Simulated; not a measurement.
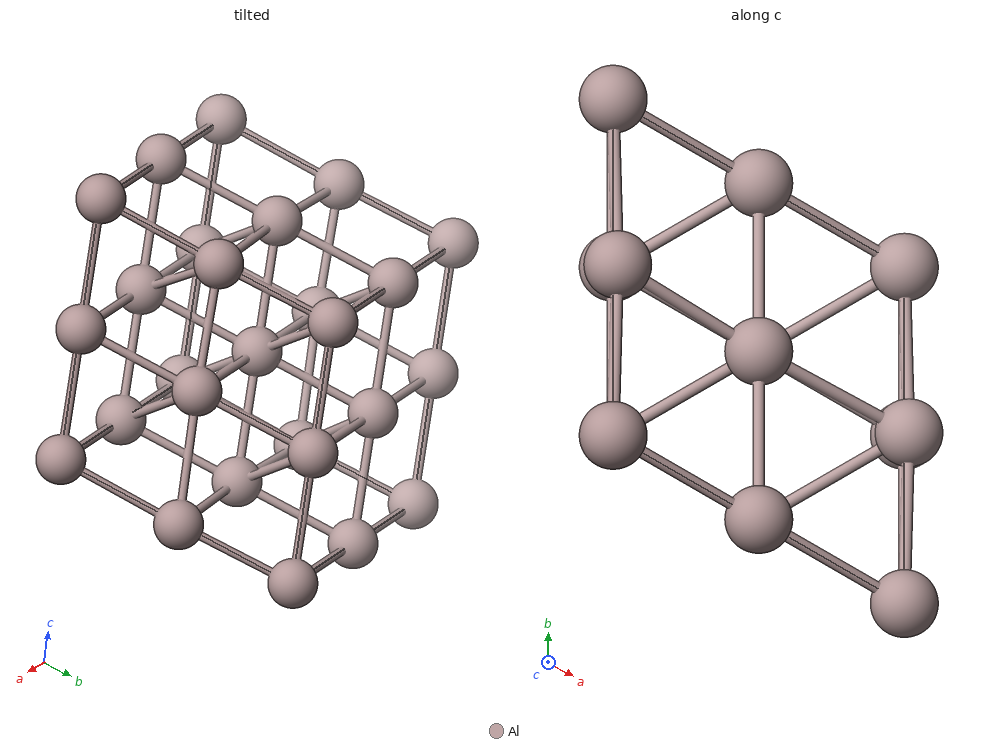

This ball-and-stick model is shown slightly off an axis and along the c axis. Lines trace the edges of the simulation cell.

Full input:
```yaml
crystal:
  lattice:
    - [3.1887371512, 3.1887371512, -3.1887371512]
    - [-3.1887371512, -3.1887371512, -3.1887371512]
    - [-3.1887371512, 3.1887371512, 3.1887371512]
  atoms:
    - { symbol: Al, position: [0.0156801886, 0.5156801886, 0.0] }
    - { symbol: Al, position: [0.5, 0.5, 0.0] }
    - { symbol: Al, position: [0.0, 0.5, 0.5] }
    - { symbol: Al, position: [0.5, 0.5, 0.5] }
    - { symbol: Al, position: [0.0, 0.0, 0.0] }
    - { symbol: Al, position: [0.5, 0.0, 0.0] }
    - { symbol: Al, position: [0.0, 0.0, 0.5] }
    - { symbol: Al, position: [0.5, 0.0, 0.5] }
basis:
  ecutwfc: 500
kpoints:
  mp_grid: { grid: [14, 14, 14] }
hamiltonian:
  xc: r2scan
scf:
  occupations: { method: gaussian, width: 0.15 }
output:
  forces: true
  stress: true
  eigenvalues: true
```
Run as:
```sh
dft run input.yaml --threads 1 --pin off --max-ram 2560MiB --backend cpu --events-out ev --progress --plain --runs-dir out
```

Level of theory: DFT r2SCAN, scalar-relativistic, plane waves, PAW. Settings were plane waves up to 500 eV, a 14×14×14 mesh of k-points, Gaussian smearing of 0.15 eV, no spin polarisation.

Is it conducting or gapped at this level?

No gap: in this calculation bands cross the Fermi level.

How far is the cell from zero pressure?

The computed pressure is 0.0 GPa, close to zero.

Provenance: a structure listed in the Materials Project. The cell was then strained or its atoms displaced on purpose. The program was used for an electronic-structure calculation on it.

Time and hardware: the r2SCAN single point behind this (8 atoms in its input) needed 98 s (wall time) on one thread of Arm Neoverse V1, with a peak memory of 1.1 GiB. The host was shared, and the program was a development build.
